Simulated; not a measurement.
Run report: NiGe$_{31}$, geometry relaxation (part 1 of 4)

- system: NiGe$_{31}$ (defect cell, 32 atoms in the cell)
- method: DFT PBE, scalar-relativistic, plane waves, PAW, spin-polarised

The structure derives from an entry of the Crystallography Open Database.

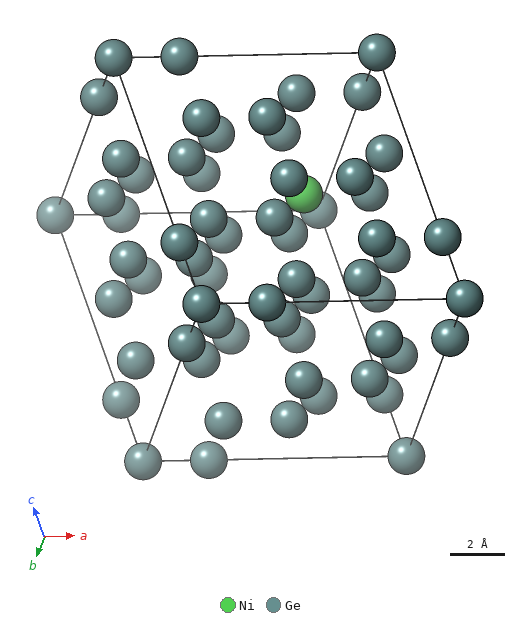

**Figure 1.** The starting structure (spheres-only view of the cell of the calculation, seen at an oblique angle).

### Input
```yaml
crystal:
  lattice:
    - [-5.7610728601, -5.7610728601, 5.7610728601]
    - [5.7610728601, 5.7610728601, 5.7610728601]
    - [-5.7610728601, 5.7610728601, -5.7610728601]
  atoms:
    - { symbol: Ni, position: [0.75, 0.5, 0.75], spin: 2.0 }
    - { symbol: Ge, position: [0.0, 0.5, 0.5] }
    - { symbol: Ge, position: [0.75, 0.75, 0.5] }
    - { symbol: Ge, position: [0.25, 0.5, 0.25] }
    - { symbol: Ge, position: [0.0, 0.75, 0.25] }
    - { symbol: Ge, position: [0.75, 0.0, 0.25] }
    - { symbol: Ge, position: [0.5, 0.5, 0.0] }
    - { symbol: Ge, position: [0.25, 0.75, 0.0] }
    - { symbol: Ge, position: [0.0, 0.0, 0.0] }
    - { symbol: Ge, position: [0.75, 0.25, 0.0] }
    - { symbol: Ge, position: [0.5, 0.75, 0.75] }
    - { symbol: Ge, position: [0.25, 0.0, 0.75] }
    - { symbol: Ge, position: [0.0, 0.25, 0.75] }
    - { symbol: Ge, position: [0.5, 0.0, 0.5] }
    - { symbol: Ge, position: [0.25, 0.25, 0.5] }
    - { symbol: Ge, position: [0.5, 0.25, 0.25] }
    - { symbol: Ge, position: [0.0, 0.25, 0.0] }
    - { symbol: Ge, position: [0.25, 0.25, 0.75] }
    - { symbol: Ge, position: [0.0, 0.5, 0.75] }
    - { symbol: Ge, position: [0.5, 0.25, 0.5] }
    - { symbol: Ge, position: [0.25, 0.5, 0.5] }
    - { symbol: Ge, position: [0.0, 0.75, 0.5] }
    - { symbol: Ge, position: [0.75, 0.25, 0.25] }
    - { symbol: Ge, position: [0.5, 0.5, 0.25] }
    - { symbol: Ge, position: [0.25, 0.75, 0.25] }
    - { symbol: Ge, position: [0.0, 0.0, 0.25] }
    - { symbol: Ge, position: [0.75, 0.5, 0.0] }
    - { symbol: Ge, position: [0.5, 0.75, 0.0] }
    - { symbol: Ge, position: [0.25, 0.0, 0.0] }
    - { symbol: Ge, position: [0.75, 0.75, 0.75] }
    - { symbol: Ge, position: [0.5, 0.0, 0.75] }
    - { symbol: Ge, position: [0.75, 0.0, 0.5] }
basis:
  ecutwfc: 420
  xc_grid: 2
kpoints:
  mp_grid: { grid: [3, 3, 3], shift: [0.0, 0.0, 0.0] }
hamiltonian:
  xc: pbe
scf:
  occupations: { method: gaussian, width: 0.1 }
output:
  forces: true
  stress: false
  eigenvalues: true
  populations: true
magnetization:
  spin_polarized: true
relax:
  adjacent_minimum: "off"
  f_tol: 0.025
  max_steps: 60
```

Hardware: 8 threads of Intel Xeon @ 2.50GHz (Skylake/Cascade Lake), 189 GiB of memory available, shared host.

Run as:
```bash
dft run input.yaml --threads 8 --pin off --max-ram 22528MiB --backend cpu --events-out ev --progress --plain --runs-dir out
```

### Output
```
Engine: dft, x86_64-unknown-linux-gnu
Pseudopotentials: kind: paw
Pseudopotential: Ni, paw, valence charge 18, recommended cutoff 420 eV (normal), Ni.paw
Pseudopotential: Ge, paw, valence charge 14, recommended cutoff 420 eV (normal), Ge.paw
Functional definition: PBE
  parameter kappa = 0.804
  parameter beta = 0.06672455060314922
  exchange = pbe_x(kappa = kappa, mu = beta*pi^2/3)
  correlation = pbe_c(beta = beta)
Crystal: 32 atoms, lattice volume = 764.839 Å³
Basis set: ecut = 420 eV, 14915 PW (Γ), exchange–correlation on 144×144×144 points (8 copies of the dense FFT grid, shifted against one another)
Bands: 273, of which v1, the nominal top of the filled ones, is band 226 counted from 1 (225 counted from 0)
Symmetry: 24 space group operations
Space group: I-43m (ITA 217), of the structure as read, at distance tolerance 9.1e-5 Å
Magnetic group: BNS 217.78 (UNI 1580), of the structure as read, at distance tolerance 9.1e-5 Å
k-points: 4 of 27 (time reversal used)
Non-local potential: Ni, projectors of the file, l = 0: 3, l = 1: 2, l = 2: 3, l = 3: 1
Non-local potential: Ge, projectors of the file, l = 0: 2, l = 1: 2, l = 2: 3, l = 3: 1
PAW form: soft (Blöchl's): semilocal exchange-correlation on the pseudo side does not see the compensation charge
PAW one-centre angular grid: Ni, 590 points (default); XC on 64 Gauss nodes
PAW one-centre angular grid: Ge, 590 points (default); XC on 64 Gauss nodes
Initial density: superposition of atomic densities (chi_scale 0.1, normalization cell)
Starting moments: Σ|m| = 2 μB on 1 of 32 sites
Initial wavefunctions: pseudopotential atomic-orbital guess
Functional: x = pbe(κ = 0.804, μ = 0.2195149727645171), c = pbe(β = 0.06672455060314922)
iter 1 solved again at ethr=1.43e-3 eV; its pass at ethr=3.10e-3 eV (dr2=6.48e0 eV) is discarded
SCF iter   1: F=—  HF=-138981.439551 eV  |F-HF|=—  |Δ(HF+E_count)|=         —  Δρ=2.05e-2 (↑1.64e-2 ↓2.05e-2)  dr2=6.57e0  dr2_m=6.40e-1  M=2.192 μB ∫|m|=2.198 μB  β_m=0.30  ethr=1.43e-3  ⟨swp⟩=1.6  Hψ=9678  notcnv=0
Mixer restart at iter 1: flushing history
preconditioner: auto → Resta (q_TF=auto, 2.499 Å⁻¹)  ε∞=2.7  [insulator: Δε(μ)=0.126 eV  Ē_g=21.794 eV  σ=0.100 eV  W_gap=0.57  n_scr=200 (ndim 8)  ℏωp=28.3 eV  f_vac=0.001  D(μ)=8.35/eV (n_scr^D=42)  ε∞_Penn≈2.7]
spin=Collinear: Resta preconditioning applied to the charge; magnetization (m = ρ↑ − ρ↓) channel mixes plain (no charge-response kernel on spin).
SCF iter   2: F=—  HF=-138981.900345 eV  |F-HF|=—  |Δ(HF+E_count)|=   4.61e-1  Δρ=1.52e-2 (↑1.35e-2 ↓1.52e-2)  dr2=3.69e0  dr2_m=4.55e-1  M=2.054 μB ∫|m|=2.069 μB  β_m=0.65  ethr=1.43e-3  ⟨swp⟩=2.2  Hψ=2720  notcnv=0
preconditioner: auto → Kerker (q_TF=auto, 2.499 Å⁻¹)  [metal: Δε(μ)=0.075 eV  Ē_g=21.861 eV  σ=0.100 eV  W_gap=0.37  n_scr=200 (ndim 8)  ℏωp=28.3 eV  f_vac=0.005  D(μ)=7.64/eV (n_scr^D=42)]
spin=Collinear: Kerker preconditioning applied to the charge; magnetization (m = ρ↑ − ρ↓) channel mixes plain (no charge-response kernel on spin).
SCF iter   3: F=—  HF=-138982.661639 eV  |F-HF|=—  |Δ(HF+E_count)|=   7.61e-1  Δρ=1.63e-2 (↑3.73e-3 ↓1.63e-2)  dr2=2.19e0  dr2_m=2.99e-1  M=1.667 μB ∫|m|=1.697 μB  β_m=0.55  ethr=8.16e-4  ⟨swp⟩=2.0  Hψ=4372  notcnv=0  defer=316
SCF iter   4: F=—  HF=-138982.601771 eV  |F-HF|=—  |Δ(HF+E_count)|=   5.99e-2  Δρ=4.96e-3 (↑4.96e-3 ↓2.93e-3)  dr2=1.49e-1  dr2_m=8.89e-2  M=1.680 μB ∫|m|=1.715 μB  β_m=0.77  ethr=4.85e-4  ⟨swp⟩=2.5  Hψ=4060  notcnv=0  defer=316
SCF iter   5: F=—  HF=-138982.689163 eV  |F-HF|=—  |Δ(HF+E_count)|=         —  Δρ=6.90e-3 (↑2.92e-3 ↓6.90e-3)  dr2=1.25e-1  dr2_m=1.62e-1  M=1.171 μB ∫|m|=1.203 μB  β_m=0.77  ethr=3.30e-5  ⟨swp⟩=2.0  Hψ=4357  notcnv=0  defer=316
Mixer restart at iter 5: flushing history
SCF iter   6: F=—  HF=-138982.726863 eV  |F-HF|=—  |Δ(HF+E_count)|=   3.77e-2  Δρ=6.00e-3 (↑6.00e-3 ↓2.62e-3)  dr2=3.48e-1  dr2_m=2.21e-2  M=1.068 μB ∫|m|=1.094 μB  β_m=0.71  ethr=2.76e-5  ⟨swp⟩=3.0  Hψ=4097  notcnv=0  defer=316
SCF iter   7: F=—  HF=-138982.710751 eV  |F-HF|=—  |Δ(HF+E_count)|=   1.61e-2  Δρ=7.35e-3 (↑1.02e-3 ↓7.35e-3)  dr2=3.46e-1  dr2_m=7.98e-2  M=0.806 μB ∫|m|=0.835 μB  β_m=0.34  ethr=2.76e-5  ⟨swp⟩=3.0  Hψ=4414  notcnv=0  defer=316
SCF iter   8: F=—  HF=-138982.670594 eV  |F-HF|=—  |Δ(HF+E_count)|=   4.02e-2  Δρ=2.18e-3 (↑1.94e-3 ↓2.18e-3)  dr2=3.52e-3  dr2_m=2.93e-2  M=0.744 μB ∫|m|=0.768 μB  β_m=0.24  ethr=2.76e-5  ⟨swp⟩=2.0  Hψ=4038  notcnv=0  defer=316
SCF iter   9: F=—  HF=-138982.672729 eV  |F-HF|=—  |Δ(HF+E_count)|=   2.14e-3  Δρ=1.50e-3 (↑1.50e-3 ↓1.25e-3)  dr2=6.61e-4  dr2_m=1.32e-2  M=0.534 μB ∫|m|=0.554 μB  β_m=0.60  ethr=7.78e-7  ⟨swp⟩=2.2  Hψ=4284  notcnv=0  defer=316
SCF iter  10: F=-138982.675439 eV  HF=-138982.675972 eV  |F-HF|=5.33e-4  |Δ(HF+E_count)|=   3.24e-3  Δρ=4.23e-4 (↑4.23e-4 ↓1.22e-4)  dr2=7.72e-4  dr2_m=4.91e-4  M=0.126 μB ∫|m|=0.132 μB  β_m=0.75  ethr=1.46e-7  ⟨swp⟩=3.0  Hψ=5804  notcnv=0  defer=316
SCF iter  11: F=-138982.676127 eV  HF=-138982.676277 eV  |F-HF|=1.49e-4  |Δ(HF+E_count)|=   3.04e-4  Δρ=9.16e-5 (↑3.45e-5 ↓9.16e-5)  dr2=1.85e-4  dr2_m=6.98e-6  M=-0.007 μB ∫|m|=0.008 μB  β_m=0.83  ethr=1.46e-7  ⟨swp⟩=2.1  Hψ=4046  notcnv=0  defer=316
SCF iter  12: F=-138982.676259 eV  HF=-138982.676272 eV  |F-HF|=1.26e-5  |Δ(HF+E_count)|=   4.80e-6  Δρ=4.33e-5 (↑2.80e-5 ↓4.33e-5)  dr2=2.71e-5  dr2_m=5.48e-7  M=0.004 μB ∫|m|=0.004 μB  β_m=0.78  ethr=4.09e-8  ⟨swp⟩=2.0  Hψ=3446  notcnv=0  defer=316
SCF iter  13: F=-138982.676256 eV  HF=-138982.676275 eV  |F-HF|=1.89e-5  |Δ(HF+E_count)|=   3.02e-6  Δρ=4.93e-5 (↑2.00e-5 ↓4.93e-5)  dr2=2.92e-5  dr2_m=1.68e-6  M=0.006 μB ∫|m|=0.006 μB  β_m=0.89  ethr=6.00e-9  ⟨swp⟩=2.1  Hψ=3454  notcnv=0  defer=316
SCF iter  14: F=-138982.676270 eV  HF=-138982.676278 eV  |F-HF|=8.56e-6  |Δ(HF+E_count)|=   3.17e-6  Δρ=2.87e-5 (↑7.18e-6 ↓2.87e-5)  dr2=9.51e-6  dr2_m=9.03e-7  M=0.004 μB ∫|m|=0.004 μB  β_m=0.84  ethr=6.00e-9  ⟨swp⟩=2.0  Hψ=3175  notcnv=0  defer=316
SCF iter  15: F=-138982.676278 eV  HF=-138982.676278 eV  |F-HF|=2.07e-7  |Δ(HF+E_count)|=   1.49e-7  Δρ=6.30e-6 (↑2.46e-6 ↓6.30e-6)  dr2=5.30e-7  dr2_m=4.39e-8  M=-0.002 μB ∫|m|=0.002 μB  β_m=0.92  ethr=2.10e-9  ⟨swp⟩=2.0  Hψ=3999  notcnv=0  defer=316
SCF iter  16: F=-138982.676277 eV  HF=-138982.676278 eV  |F-HF|=1.33e-6  |Δ(HF+E_count)|=   1.42e-7  Δρ=6.56e-6 (↑6.56e-6 ↓6.38e-6)  dr2=1.41e-6  dr2_m=3.08e-10  M=-0.000 μB ∫|m|=0.000 μB  ethr=1.17e-10  ⟨swp⟩=7.8  Hψ=10312  notcnv=0
at 1 of the mixer's solves, the last at iteration 9, it left a direction of its history that read negative out of its fit and stepped the other way along it
WARN: the starting moments were not kept: the SCF closed with an absolute magnetisation of 3.4e-4 μB, where they sum to 2 μB in size (1 site). That is at most 0.1 of that sum. Measured as dr2_m measures the in/out step, that magnetisation stands 3.8e-8 eV from none, at or under the dr2_threshold of 1.6e-5 eV: it is no larger than a step whose dr2_m would equal this threshold. The system may hold no moment; this SCF shows only that its start led to no more than that. To try another start: raise the starting moments (crystal.atoms[].spin, magnetization.per_species, magnetization.initial_magnetization, or on a non-collinear deck that types none of these the spinor_matrix: blocks that start its atoms; where the total moment is fixed, keep their sum and leave initial_magnetization as it is; typed ones take the place of any that the run laid by itself, positive ones on a crystal's lanthanoids without a Hubbard term where scf.initial_density.shell_occupations: [] is typed) or, if the notice of its spin-set hold's release reads "site moments contracting" or "site moments show no strong build", lengthen the hold (scf.mixing.spin_hold: { on: { confirm: 4 } }). Each may lead to a state that holds a moment. A second SCF, from the converged charge density, with the starting moments and any scf.initial_density.shell_occupations laid on it anew, would have followed, and was not run: the deck does not ask for one (magnetization.retry_lost_moments is false, the default). To let it run, set magnetization.retry_lost_moments: true and run the deck again, where that key's refused combinations let it; where memory then withholds it, that run's warning says so.
SCF 1 converged in 16 iterations: F = -138982.676277 eV  dr2 = 1.41e-6
  greatest PAW one-centre occupation: 1.001 electrons in one spin orbital (limit 2), on the Ni atom at site 0 (counted from 0), in its partial waves of l = 1
relax step   1: F+E_penalty+E_count = -138982.67627684 eV  Δ(F+E_penalty+E_count) = +0.000e0 eV  max|allowed force component| = 5.520e-1 eV/Å  Δτ_max = 0.0000 Å  (16 SCF iters, dr2 threshold 1.56e-5 eV, accepted)
Initial density: handed on by an earlier stage of this run
Starting moments: Σ|m| = 2 μB on 1 of 32 sites; this step starts from the density that it was given
Initial wavefunctions: those handed on with the density
iter 1 solved again at ethr=1.95e-5 eV; its pass at ethr=3.10e-3 eV (dr2=8.82e-2 eV) is discarded
SCF iter   1: F=—  HF=-138983.015235 eV  |F-HF|=—  |Δ(HF+E_count)|=         —  Δρ=2.36e-3 (↑2.36e-3 ↓2.36e-3)  dr2=9.27e-2  dr2_m=7.36e-10  M=-0.000 μB ∫|m|=0.000 μB  β_m=0.65  ethr=1.95e-5  ⟨swp⟩=2.0  Hψ=6490  notcnv=0  defer=308
preconditioner: auto → Kerker (q_TF=auto, 2.484 Å⁻¹)  [metal: Δε(μ)=0.145 eV  Ē_g=21.900 eV  σ=0.100 eV  W_gap=0.50  n_scr=200 (ndim 8)  ℏωp=28.3 eV  f_vac=0.078  D(μ)=12.42/eV (n_scr^D=54)]
spin=Collinear: Kerker preconditioning applied to the charge; magnetization (m = ρ↑ − ρ↓) channel mixes plain (no charge-response kernel on spin).
SCF iter   2: F=—  HF=-138983.000883 eV  |F-HF|=—  |Δ(HF+E_count)|=   1.44e-2  Δρ=1.62e-3 (↑1.62e-3 ↓1.62e-3)  dr2=6.04e-2  dr2_m=6.96e-10  M=-0.000 μB ∫|m|=0.000 μB  β_m=0.39  ethr=1.95e-5  ⟨swp⟩=2.0  Hψ=4054  notcnv=0  defer=308
SCF iter   3: F=—  HF=-138982.995772 eV  |F-HF|=—  |Δ(HF+E_count)|=   5.11e-3  Δρ=7.41e-4 (↑7.41e-4 ↓7.41e-4)  dr2=1.69e-2  dr2_m=9.77e-10  M=-0.000 μB ∫|m|=0.000 μB  β_m=0.57  ethr=1.34e-5  ⟨swp⟩=2.0  Hψ=4300  notcnv=0  defer=308
SCF iter   4: F=—  HF=-138982.998389 eV  |F-HF|=—  |Δ(HF+E_count)|=   2.62e-3  Δρ=3.58e-4 (↑3.58e-4 ↓3.57e-4)  dr2=7.71e-3  dr2_m=1.20e-9  M=-0.000 μB ∫|m|=0.000 μB  β_m=0.78  ethr=3.74e-6  ⟨swp⟩=2.0  Hψ=2484  notcnv=0  defer=308
SCF iter   5: F=—  HF=-138982.998475 eV  |F-HF|=—  |Δ(HF+E_count)|=   8.61e-5  Δρ=7.69e-5 (↑7.68e-5 ↓7.69e-5)  dr2=4.35e-4  dr2_m=4.84e-10  M=-0.000 μB ∫|m|=0.000 μB  β_m=0.89  ethr=1.70e-6  ⟨swp⟩=2.2  Hψ=3994  notcnv=0  defer=308
SCF iter   6: F=—  HF=-138982.998533 eV  |F-HF|=—  |Δ(HF+E_count)|=   5.82e-5  Δρ=8.21e-5 (↑8.18e-5 ↓8.21e-5)  dr2=1.73e-4  dr2_m=1.51e-10  M=-0.000 μB ∫|m|=0.000 μB  β_m=0.78  ethr=9.61e-8  ⟨swp⟩=2.0  Hψ=4074  notcnv=0  defer=308
SCF iter   7: F=—  HF=-138982.998581 eV  |F-HF|=—  |Δ(HF+E_count)|=   4.78e-5  Δρ=3.98e-5 (↑3.96e-5 ↓3.98e-5)  dr2=5.13e-5  dr2_m=1.46e-10  M=-0.000 μB ∫|m|=0.000 μB  β_m=0.88  ethr=3.82e-8  ⟨swp⟩=2.0  Hψ=3990  notcnv=0  defer=308
SCF iter   8: F=—  HF=-138982.998634 eV  |F-HF|=—  |Δ(HF+E_count)|=   5.28e-5  Δρ=1.29e-5 (↑1.27e-5 ↓1.29e-5)  dr2=1.02e-5  dr2_m=7.20e-11  M=-0.000 μB ∫|m|=0.000 μB  β_m=0.94  ethr=1.13e-8  ⟨swp⟩=2.0  Hψ=4000  notcnv=0  defer=308
SCF iter   9: F=—  HF=-138982.998646 eV  |F-HF|=—  |Δ(HF+E_count)|=   1.18e-5  Δρ=2.60e-5 (↑2.59e-5 ↓2.60e-5)  dr2=2.12e-5  dr2_m=8.18e-12  M=-0.000 μB ∫|m|=0.000 μB  β_m=0.97  ethr=2.25e-9  ⟨swp⟩=2.0  Hψ=4000  notcnv=0  defer=308
SCF iter  10: F=—  HF=-138982.998647 eV  |F-HF|=—  |Δ(HF+E_count)|=   7.20e-7  Δρ=3.02e-5 (↑3.02e-5 ↓3.02e-5)  dr2=2.95e-5  dr2_m=2.71e-12  M=-0.000 μB ∫|m|=0.000 μB  β_m=0.90  ethr=2.25e-9  ⟨swp⟩=2.0  Hψ=3077  notcnv=0  defer=308
SCF iter  11: F=—  HF=-138982.998646 eV  |F-HF|=—  |Δ(HF+E_count)|=   5.23e-7  Δρ=2.47e-5 (↑2.47e-5 ↓2.46e-5)  dr2=1.97e-5  dr2_m=2.16e-12  M=-0.000 μB ∫|m|=0.000 μB  β_m=0.81  ethr=2.25e-9  ⟨swp⟩=1.0  Hψ=2184  notcnv=0  defer=308
SCF iter  12: F=-138982.998638 eV  HF=-138982.998645 eV  |F-HF|=7.65e-6  |Δ(HF+E_count)|=   6.27e-7  Δρ=1.60e-5 (↑1.60e-5 ↓1.60e-5)  dr2=8.13e-6  dr2_m=4.85e-13  M=-0.000 μB ∫|m|=0.000 μB  ethr=2.25e-9  ⟨swp⟩=7.9  Hψ=6699  notcnv=0
the starting moments were not kept: the SCF closed with an absolute magnetisation of 6.4e-6 μB, where they sum to 2 μB in size (1 site). That is at most 0.1 of that sum. Measured as dr2_m measures the in/out step, that magnetisation stands 1.2e-11 eV from none, at or under the dr2_threshold of 1.9e-5 eV: it is no larger than a step whose dr2_m would equal this threshold.
SCF 2 converged in 12 iterations: F = -138982.998638 eV  dr2 = 8.13e-6
relax step   2: F+E_penalty+E_count = -138982.99863782 eV  Δ(F+E_penalty+E_count) = -3.224e-1 eV  max|allowed force component| = 2.067e-1 eV/Å  Δτ_max = 0.1180 Å  (12 SCF iters, dr2 threshold 1.90e-5 eV, accepted)
```

The PBE relaxation behind this (32 atoms in its input) took 7.1 min (wall time) on 8 threads of Intel Xeon at 2.5 GHz (Skylake/Cascade Lake). The machine was shared, so the time is rough. The program was a development build.
